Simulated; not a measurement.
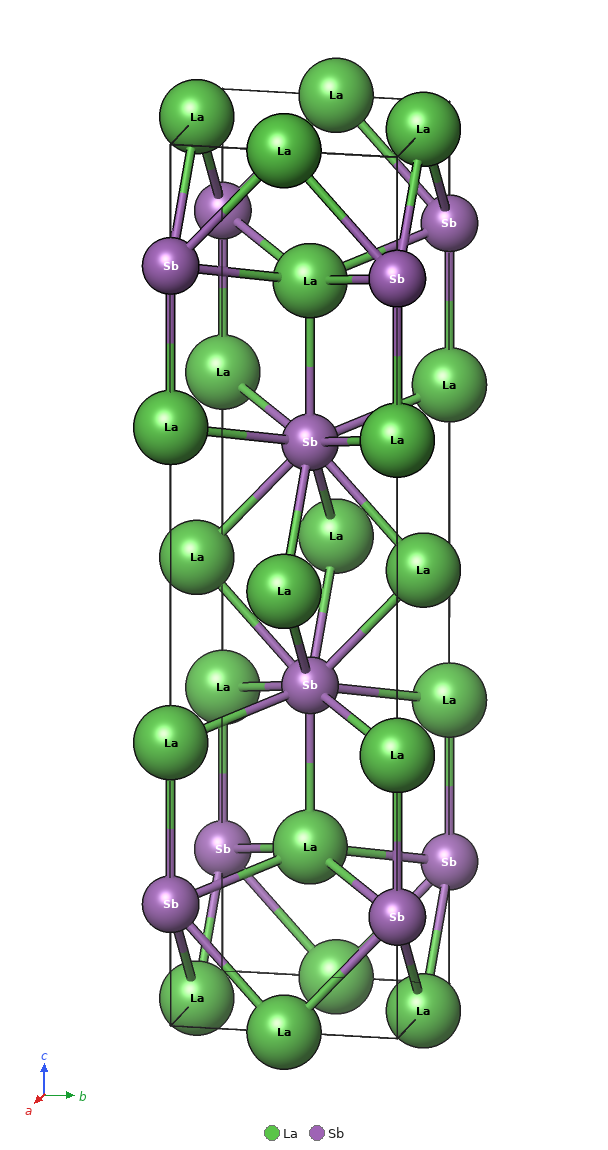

Ball-and-stick representation of a periodic structure, projected slightly off an axis. One conventional unit cell is framed, with atoms on its boundary repeated. Cell: a = 4.66 Å, b = 4.66 Å, c = 18.22 Å, α = 90.00°, β = 90.00°, γ = 90.00°.

The structure was taken from a structure as deposited in the Crystallography Open Database. Earlier steps of the study may have refined or changed the cell and positions. The program was used for an electronic-structure calculation on it.

### Describe the crystal.

The formula is La2Sb. The symmetry is that of I4/mmm (No. 139), on a body-centred tetragonal lattice. One cell contains 8 La, 4 Sb, 12 atoms in all. About every Sb there are nine La at about 3.3 to 3.4 Å. The bonds build a three-dimensional framework.

Level of theory and settings: DFT PBE, scalar-relativistic, plane waves, PAW, 420 eV cutoff, k-points about 0.24 Å⁻¹ apart, Gaussian smearing of 0.05 eV, no spin polarisation.

### Is the electronic structure metallic or gapped?

A metal: bands cross the Fermi level.

### What net charge does each kind of atom have (Bader)?

La +0.52 to +1.19 e; Sb -1.70 e.

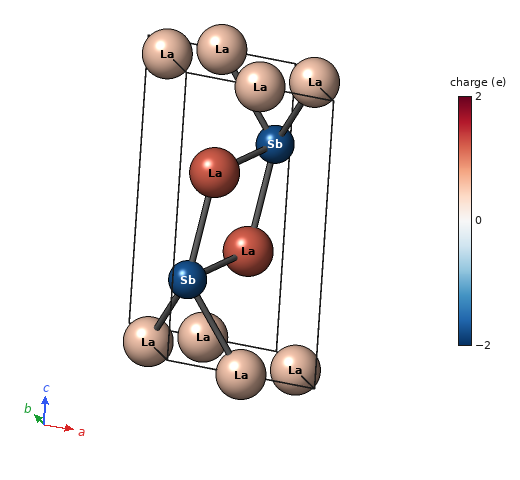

The atoms coloured by those charges. The run's cell of 6 atoms is drawn in a reduced setting, so axes and origin can differ from the first picture.

### Does this geometry sit at a stationary point of the energy?

Yes. All forces vanish to within 0.01 eV/Å. The pressure is 0.0 GPa, close to zero.

A run of the PBE single point behind this (6 atoms in its input) needed 2.2 min (wall time) on 4 threads of AMD EPYC (Zen 3), with a peak memory of 1.5 GiB. Launch command: `dft run input.yaml --threads 4 --pin off --max-ram 8192MiB --backend cpu --events-out ev --progress --plain --runs-dir out`. The host was shared, and the program was a development build.
